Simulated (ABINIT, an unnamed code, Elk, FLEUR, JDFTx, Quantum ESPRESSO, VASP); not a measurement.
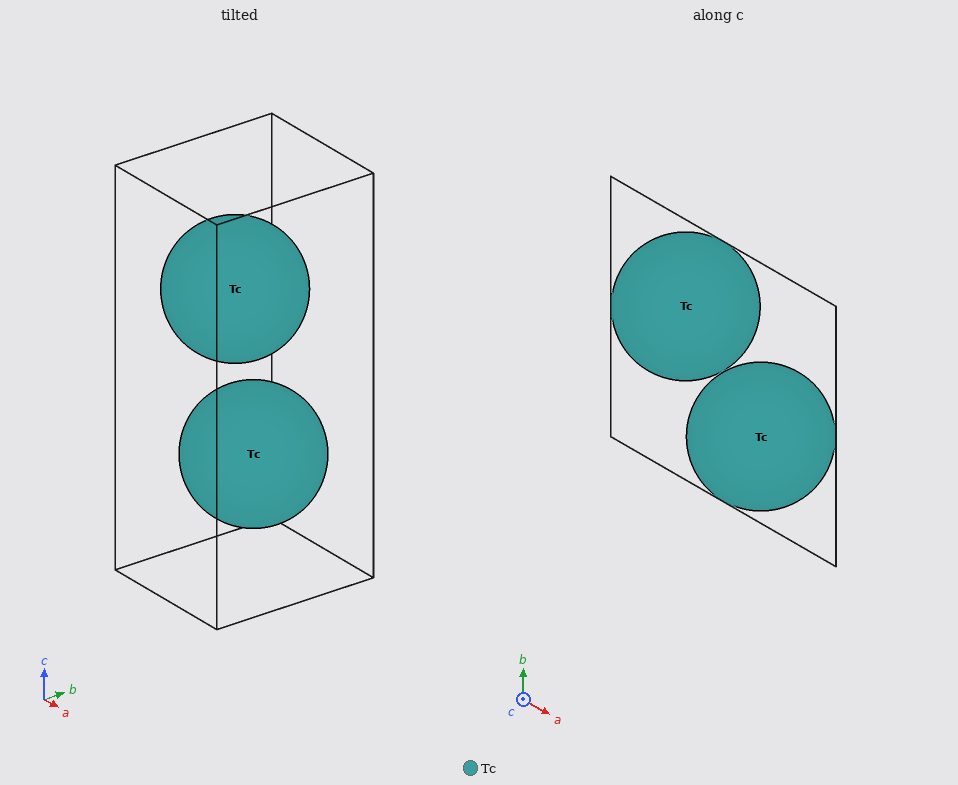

Tc, hexagonal close-packed (Mg type), space group P6₃/mmc (No. 194), a = 2.740 Å, b = 2.740 Å, c = 4.398 Å, α = 90.00°, β = 90.00°, γ = 120.00° (14.30 Å³/atom). The figure gives a spheres-only picture of the atoms, viewed slightly off an axis and along the c axis. The conventional unit cell is drawn as a box. The cell is a structure as deposited in the Crystallography Open Database.

The cell was scaled uniformly, at fixed shape and fractional positions, in seven programs or potential sets. Alike in all runs: functional PBE; k mesh 11 × 11 × 6 on the run's cell of 2 atoms; occupations fermi-dirac, width 0.05 eV; no spin polarisation; no spin-orbit coupling.

Energies from VASP (PBE potentials, release 64 Tc_pv):

| volume (Å³/atom) | E − E(lowest point) (meV/atom) |
| --- | --- |
| 13.440 | 69.06 |
| 13.726 | 32.68 |
| 14.011 | 10.14 |
| 14.297 | 0.00 |
| 14.583 | 0.95 |
| 14.869 | 11.87 |
| 15.155 | 31.75 |

> Fit a third-order Birch-Murnaghan equation of state to these points.

V0 = 14.41 Å³/atom, B0 = 300 GPa and B0′ = 4.5. V0 lies 0.8 % above the volume of the cell as given.

The same fit in all programs:

| program | V0 (Å³/atom) | B0 (GPa) | B0′ |
| --- | --- | --- | --- |
| VASP (PBE potentials, release 64 Tc_pv) | 14.41 | 300 | 4.5 |
| Quantum ESPRESSO (SSSP 1.3 efficiency) | 14.44 | 298 | 4.4 |
| Elk (all-electron) | ? | ? | ? |
| unnamed-code LAPW (all-electron) | 14.43 | 299 | 4.5 |
| JDFTx (PseudoDojo 0.5 standard) | 14.45 | 299 | 4.5 |
| ABINIT (JTH PAW PBE v2.0) | 14.42 | 299 | 4.5 |
| FLEUR (all-electron) | 14.44 | 299 | 4.5 |

> Estimate the row of Elk (all-electron).

V0 = 14.44 Å³/atom, B0 = 299 GPa and B0′ = 4.5. The other rows span 14.41 to 14.45 Å³/atom and 298 to 300 GPa.

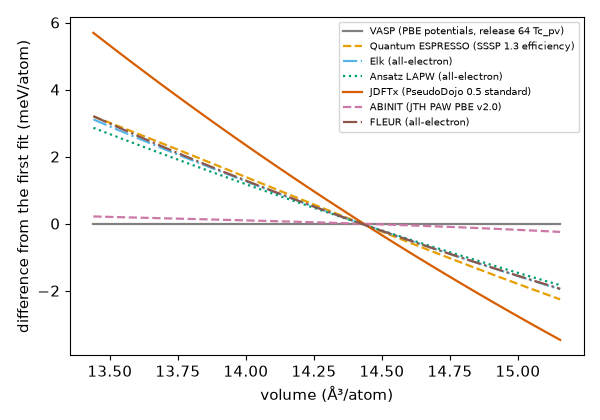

Each fitted curve, counted from its own minimum, less that of VASP (PBE potentials, release 64 Tc_pv). With one functional throughout, the spread comes from potentials, basis sets and numerical settings; B0′ is uncertain by a few tenths over so narrow a range.

Caveat: the cell was scaled at fixed shape and fractional positions, which overstates the stiffness of a crystal with free parameters, most of all of layers and chains.

Wall-clock with 2 atoms in the input: PBE equation of state in the unnamed code, 5.1 min on one thread. Time covers all that its run computed. The hosts were shared, and the unnamed code was a development build. The version of Quantum ESPRESSO was 7.5.
